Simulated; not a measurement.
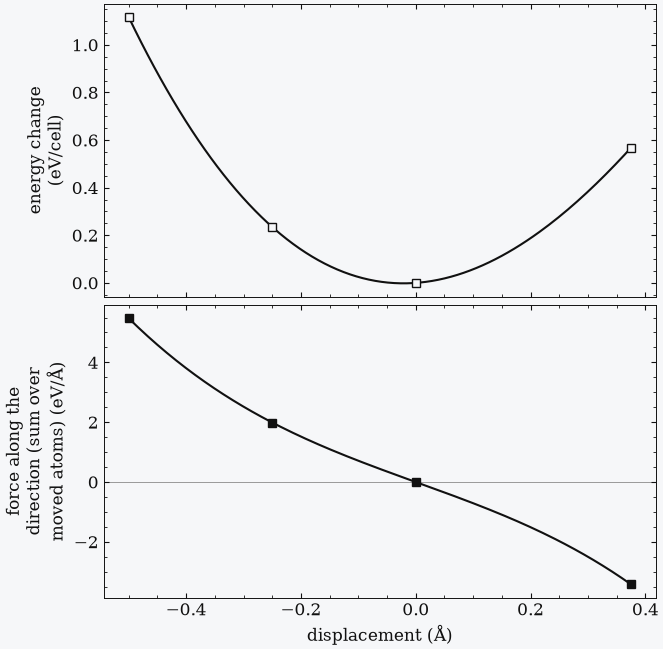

The picture above shows the energy change and force along the direction (sum over moved atoms) against displacement for BeNi, space group Pm-3m (No. 221).

The given structure:
```yaml
crystal:
  lattice:
    - [2.58700, 0.00000, 0.00000]
    - [0.00000, 2.58700, 0.00000]
    - [0.00000, 0.00000, 2.58700]
  atoms:
    - { symbol: Be, position: [0.00000, 0.00000, 0.00000] }
    - { symbol: Ni, position: [0.50000, 0.50000, 0.50000] }
```

Computed with an electronic-structure code: all atoms of one element of a crystal moved along a line, all else fixed, by plane-wave density functional theory with PAW datasets, free energies less that of the undisturbed cell; scalar-relativistic. Level: PBEsol, no spin polarisation.

```csv
setting,value
wave cutoff,420 eV
k mesh,18×18×18
occupations,Gaussian
smearing width,0.15 eV
k shift,"(0, 0, 0) (mesh steps)"
start,as given
moved element,Ni
direction,"(-0.5774, -0.5774, -0.5774) (Cartesian unit vector)"
```

Question: Is the given structure stable along this path?

Answer: Yes: the energy rises on both sides of the starting structure, which is therefore a minimum along this path.

Question: What does the force along the direction (sum over moved atoms) do across the range?

Answer: It falls from 5.47 eV/Å at displacement −0.500 Å to −3.42 eV/Å at 0.375 Å, and changes sign near 0.00 Å.

Keep in mind: no spin polarisation, a magnetic state may lie lower; reference crystal is not relaxed.

Time and hardware: 4 of the runs behind this (PBEsol single point; inputs of 2 atoms) took 3 to 12 s of wall time each, on one thread (processor not recorded). Launch command: `dft run input.yaml --threads 1 --pin off --max-ram 1228MiB --backend cpu --events-out ev --progress --plain --runs-dir out`. The program was a development build.
